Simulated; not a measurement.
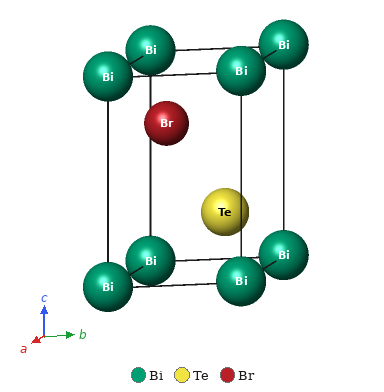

The figure gives a spheres-only picture of the atoms, viewed slightly off an axis. The edges of the conventional unit cell are marked.

**Count the atoms and give the formula.**

BiTeBr. The cell holds 1 Bi, 1 Te, 1 Br, counting shared atoms by their share.

**Which of the Bravais lattices applies?**

Primitive hexagonal lattice; the crystal system is trigonal.

**What space-group symmetry does the structure have?**

P3m1 (No. 156), with Bi on 1a, Te on 1b and Br on 1c.

The structure was taken from a structure listed in the Materials Project. Earlier steps of the study may have refined or changed the cell and positions. A calculation with the program used it as input.

The PBE single point behind this (18 atoms in its input) took 17 s of wall time on 4 threads (processor not recorded). The program was a development build.
